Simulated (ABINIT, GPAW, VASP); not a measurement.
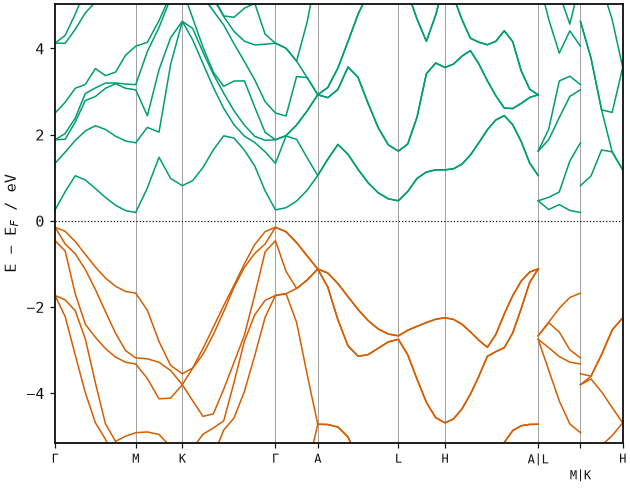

Band structure. Energies are counted from the Fermi level.

Which system does the plot belong to?
A. CdI2-type NbTe2, space group P-3m1, 3 atoms in the cell (a = 3.720 Å, c = 7.148 Å (hexagonal axes)); PBEsol
B. antifluorite-type Li2Se, space group Fm-3m (No. 225), 3 atoms in the primitive cell (cubic a = 6.005 Å); TB-mBJ
C. wurtzite GeSi, space group P6_3mc, 4 atoms in the cell (a = 3.904 Å, c = 6.451 Å (hexagonal axes)); PBEsol
D. cubic perovskite-type SrTiO3, space group Pm-3m, 5 atoms in the cell (cubic a = 3.895 Å); r2SCAN

Answer. C. The material is gapped. The gap along this path is 0.34 eV and indirect, from the valence-band top at Γ to the conduction-band bottom at M; the smallest direct gap is 0.40 eV, at Γ. At Γ the lowest conduction band lies only 0.06 eV higher. Two bands meet at the valence-band top at Γ: it is doubly degenerate (spin aside). The top valence band spans 3.5 eV and the lowest conduction band 2.2 eV. A hexagonal (primitive) lattice: the path Γ–M–K–Γ–A–L–H–A|L–M|K–H runs through the special points of its Brillouin zone.

GPAW 26.7.0; PBEsol, PAW data sets generated in the run's folder for this functional, no spin polarisation, no spin-orbit coupling, 6×6×4 k mesh, 600 eV cutoff.

Spin-orbit coupling is left out, which matters for Ge. LDA, GGA and most meta-GGA functionals understate gaps. The cell comes from a database of computed structures, and whether it is the stable form of this composition wasn't checked.

Wall-clock: PBEsol band structure in GPAW (4 atoms), 60 s on one thread. Time covers all that its run computed. The hosts were shared with other jobs.
